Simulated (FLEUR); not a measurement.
**Energy of Br along an even scaling of the cell**

System: Br (Cmce, 4 atoms in the cell).
Method: Kohn-Sham DFT of a periodic cell, PBEsol, all-electron, no spin polarisation (FLEUR MaX-R8.1 (later development tree)).

The 7 runs differ only in the geometry, by an even scaling of the cell at fixed fractional positions. The structure derives from an entry of the Crystallography Open Database.

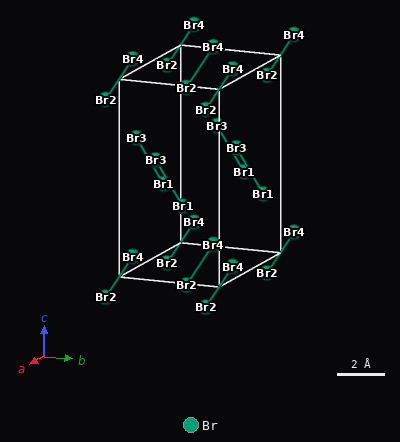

Figure 1. The structure of run 4 (ball-and-stick view of the cell 2 times as large as that of the calculation, set on its symmetry axes, seen slightly off an axis; atoms are numbered from 1 in the order of the input). An atom can appear more than once, as a periodic image.

**Input of run 4**
```
<?xml version="1.0" encoding="UTF-8" standalone="no"?>
<fleurInput fleurInputVersion="0.39">
   <comment>
      Br                                                                                                  
   </comment>
   <calculationSetup>
      <cutoffs Kmax="5.05" Gmax="15.7" GmaxXC="15.7" numbands="0"/>
      <scfLoop itmax="60" minDistance="0.00001" maxIterBroyd="15" imix="Anderson" alpha="0.05" precondParam="0.0" spinf="2.0" sdNocoIR="T"/>
      <coreElectrons ctail="T" frcor="F" kcrel="0" coretail_lmax="0"/>
      <xcFunctional name="PBEs" relativisticCorrections="F"/>
      <magnetism jspins="1"/>
      <soc l_soc="F" theta="0.0" phi="0.0" spav="F"/>
      <expertModes spex="0" secvar="F"/>
      <geometryOptimization l_f="T" forcealpha="1.0" forcemix="BFGS" epsdisp="0.0005" epsforce="0.0002"/>
      <ldaU l_linMix="F" mixParam="0.05" spinf="1.0"/>
   </calculationSetup>
   <cell>
      <bzIntegration valenceElectrons="68.0" mode="hist" fermiSmearingEnergy="0.00183747">
         <kPointListSelection listName="default-1"/>
         <!-- k-points included here -->
         <xi:include xmlns:xi="http://www.w3.org/2001/XInclude" href="kpts.xml"> </xi:include>
      </bzIntegration>
      <!-- symmetry operations included here -->
      <xi:include xmlns:xi="http://www.w3.org/2001/XInclude" href="sym.xml"> </xi:include>
      <bulkLattice scale="1.0">
         <bravaisMatrix>
            <row-1>    6.3556213885609489    -4.3889834106897299     0.0000000000000000</row-1>
            <row-2>    6.3556213885609489     4.3889834106897299     0.0000000000000000</row-2>
            <row-3>    0.0000000000000000     0.0000000000000000    16.4449636541065765</row-3>
         </bravaisMatrix>
      </bulkLattice>
   </cell>
   <atomSpecies>
      <species name="Bromine (Br)" element="Br" atomicNumber="35">
         <mtSphere radius="1.94" gridPoints="661" logIncrement="0.019"/>
         <atomicCutoffs lmax="8" lnonsphr="8"/>
         <electronConfig flipSpins="F">
            <coreConfig>(1s1/2) (2s1/2) (2p1/2) (2p3/2) (3s1/2) (3p1/2) (3p3/2)</coreConfig>
            <valenceConfig>(3d3/2) (3d5/2) (4s1/2) (4p1/2) (4p3/2)</valenceConfig>
            <stateOccupation state="(4p1/2)" spinUp="0.833333" spinDown="0.833333"/>
            <stateOccupation state="(4p3/2)" spinUp="1.666667" spinDown="1.666667"/>
         </electronConfig>
         <energyParameters s="4" p="4" d="4" f="4"/>
         <lo type="SCLO" l="2" n="3" eDeriv="0"/>
         <lo type="SCLO" l="2" n="3" eDeriv="1"/>
         <lo type="SCLO" l="0" n="4" eDeriv="2"/>
         <lo type="SCLO" l="1" n="4" eDeriv="2"/>
         <lo type="SCLO" l="3" n="4" eDeriv="2"/>
      </species>
   </atomSpecies>
   <atomGroups>
      <atomGroup species="Bromine (Br)">
         <relPos label="                   1">.3651000000 -.3651000000 .3901000000</relPos>
         <relPos label="                   2">.1349000000 -.1349000000 -.1099000000</relPos>
         <relPos label="                   3">-.3651000000 .3651000000 -.3901000000</relPos>
         <relPos label="                   4">-.1349000000 .1349000000 .1099000000</relPos>
         <force calculate="T" relaxXYZ="TTT"/>
      </atomGroup>
   </atomGroups>
   <output dos="F" band="F" slice="F">
      <checks vchk="F" cdinf="F"/>
      <bandDOS minEnergy="-.5*Htr" maxEnergy="0.5*Htr" sigma="0.015" storeEVData="T"/>
      <vacuumDOS vacdos="F" integ="F" star="F" nstars="0" locx1="0.0" locy1="0.0" locx2="0.0" locy2="0.0" nstm="0" tworkf="0.0"/>
      <unfoldingBand unfoldBand="F" supercellX="1" supercellY="1" supercellZ="1"/>
      <plotting iplot="0" polar="F">
         <plot TwoD="T" vec1="  1.0  0.0  0.0" vec2="  0.0  1.0  0.0" vec3="  0.0  0.0  1.0" zero="  0.0  0.0  0.0" file="plot"/>
      </plotting>
      <chargeDensitySlicing numkpt="0" minEigenval="0.0" maxEigenval="0.0" nnne="0" pallst="F"/>
      <specialOutput eonly="F"/>
      <moessbauerParams electricFieldGradient="T" isomerShift="T" coreHyperfine="T" valenceHyperfine="T"/>
      <magneticCircularDichroism mcd="F" energyLo="-10.0" energyUp="0.0"/>
   </output>
  <!-- We include the file relax.xml here to enable relaxations (see documentation) -->
  <xi:include xmlns:xi="http://www.w3.org/2001/XInclude" href="relax.xml"> <xi:fallback/> </xi:include>
</fleurInput>
```

Command:
```bash
inpgen -f crystal.txt -profile fastHighL; mpirun -n 4 fleur_MPI -pe_per_kpt 1
```

Run 5 has the same physical settings and fractional positions; its lattice vectors (Å) are:
```
   3.385524   -2.337932    0.000000
   3.385524    2.337932    0.000000
   0.000000    0.000000    8.759933
```

**Results, with one run withheld**

```csv
run,volume per atom (Å³),"free energy per atom, from the lowest run given (meV)",gap on the mesh (eV)
1,31.949,13.29,2.03
2,32.629,6.02,1.96
3,33.308,1.71,1.90
4,33.988,0.00,1.84
5,34.668,?,?
6,35.348,3.34,1.72
7,36.028,7.91,1.66
```

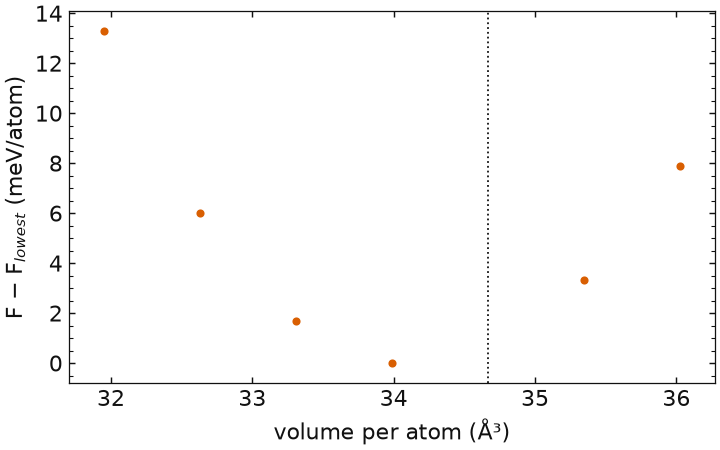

Figure 2. Free energy per atom of the runs given; the dotted line marks run 5.

Estimate the energy of run 5 from the others.

A cubic polynomial in V^(−2/3) (the Birch–Murnaghan form), fitted to the 6 runs given, misses them by under 0.01 meV per atom. With x = V^(−2/3) − 0.09561 Å⁻², it reads F = 0.18522 + 825.91 x + 7.1945e+05 x² + 2.9088e+06 x³ (meV per atom). At run 5 it gives 0.63 meV per atom, and the run itself gives 0.65. The fit has its minimum at 34.134 Å³ per atom, where V d²F/dV² gives 26.9 GPa. Cell shape and fractional positions are held, so this is the stiffness under even scaling; the relaxed bulk modulus wasn't computed and can be far lower in a crystal of layers, chains or molecules like this one. The gap on the mesh goes, without turning, from 2.03 eV in run 1 to 1.66 eV in run 7; run 5 has 1.78 eV. These are gaps of this functional on this mesh, which can miss the band edges; they aren't the measured gap.

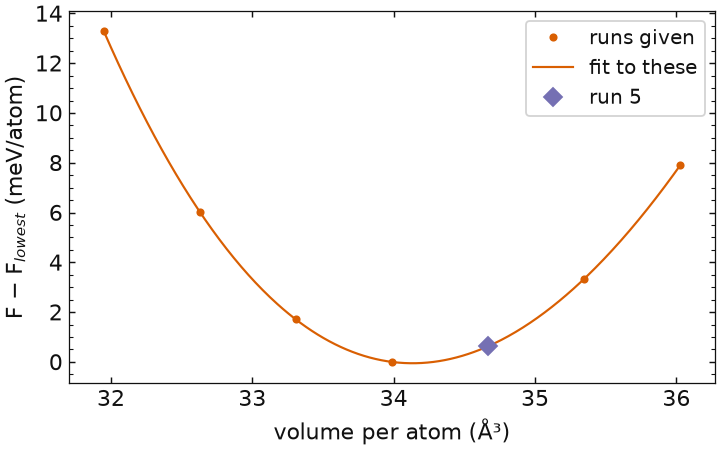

Figure 3. The fit and the withheld run.

**Output (run 5)**
```
Welcome to FLEUR        (www.flapw.de)
      MaX-Release 8.1          (www.max-centre.eu)

 ========== k-point set info ==========
 Selected k-point list: default-1
 k-point list type: mesh
 7 x 7 x 3
 Number of k points: 32

 ------------Calculation Setup---------------------------
 Number of MPI-tasks      :            4
 Number of PE/node        :            4
 Number of OMP-threads    :            1
 Using exactly            1  PE per kpt
 Using exactly            1  PE per kpt
 Using exactly            1  PE per kpt
 k-points in parallel     :            4
 pe's per k-point         :            1
 No of k-point loops      :            8
 Using exactly            1  PE per kpt
 Eigenvalue solver        :       lapack
 Number of basis functions:         2190
 Approximate size of matrices (H+S) per k-point:         0.071 GB
 --------------------------------------------------------

 Iteration:     1   Distance:       5.56578191 me/bohr^3

 Iteration:     2   Distance:       5.23484275 me/bohr^3

 Iteration:     3   Distance:       1.09595915 me/bohr^3

 Iteration:     4   Distance:       0.32628557 me/bohr^3

 Iteration:     5   Distance:       0.24953615 me/bohr^3

 Iteration:     6   Distance:       0.07232192 me/bohr^3

 Iteration:     7   Distance:       0.02111256 me/bohr^3

 Iteration:     8   Distance:       0.01093524 me/bohr^3

 Iteration:     9   Distance:       0.00212229 me/bohr^3

 Iteration:    10   Distance:       0.00169162 me/bohr^3

 Iteration:    11   Distance:       0.00036180 me/bohr^3

 Iteration:    12   Distance:       0.00007452 me/bohr^3

 Iteration:    13   Distance:       0.00007304 me/bohr^3

 Iteration:    14   Distance:       0.00000936 me/bohr^3

 ********************************************************************
 Run finished successfully
 Stop message:
   all done
 ********************************************************************
```

Wall time of the runs with 4 atoms in the input: PBEsol equation of state (6 runs), 98 s to 2.2 min each; PBEsol single point, 2.3 min. They ran on 4 MPI ranks of AMD EPYC 9R45 (Zen 5). The times give a sense of scale, and aren't a controlled comparison. The hosts were shared, so the times are rough.
